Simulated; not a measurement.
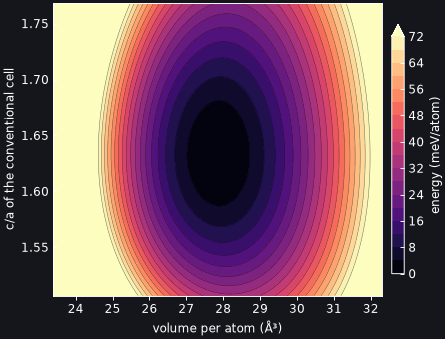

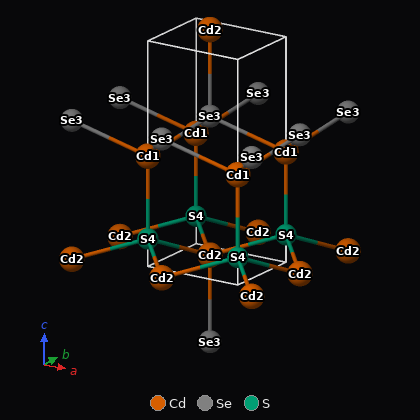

Energy landscape of Cd₂SeS (P3m1, No. 156; 4 atoms in the cell). The energy is mapped over volume and the cell's shape. First axis: volume per atom. Second axis: c/a of the conventional cell. Nothing is relaxed (fractional coordinates fixed). The grid has 7 × 7 points. Points are written as (first, second). All energies are given in meV/atom relative to the lowest grid point. Computed with DFT PBE, scalar-relativistic, plane waves, PAW. Settings: cutoff 420 eV, k-mesh 9×9×4 in the order of the run's cell vectors, gaussian smearing 0.05 eV, no spin polarisation.

Drawn: filled contours, one colour for all values above the top of the scale. Between grid points the surface is interpolated. The second picture is the structure at the lowest point

### Where are the wells?

The lowest grid point is at (27.85 Å³, 1.633). It is the only kind of minimum in the scanned range. The highest grid point, (23.39 Å³, 1.507), lies 205 meV/atom above the lowest. Round the minimum the two coordinates are nearly uncoupled.

The values on the grid:

| c/a of the conventional cell ↓, volume per atom → | 23.39 | 24.88 | 26.36 | 27.85 | 29.33 | 30.82 | 32.30 |
| --- | --- | --- | --- | --- | --- | --- | --- |
| 1.769 | 195 | 98 | 46 | 28 | 35 | 60 | 99 |
| 1.722 | 171 | 77 | 28 | 13 | 22 | 49 | 90 |
| 1.677 | 155 | 64 | 17 | 3 | 14 | 42 | 84 |
| 1.633 | 150 | 60 | 13 | 0 | 11 | 40 | 82 |
| 1.589 | 156 | 65 | 18 | 4 | 14 | 42 | 84 |
| 1.548 | 174 | 80 | 31 | 14 | 23 | 50 | 90 |
| 1.507 | 205 | 106 | 53 | 33 | 39 | 63 | 102 |

Time for the 49 points that were run: 25 min on 1 thread of Arm Neoverse N1, on a shared host.
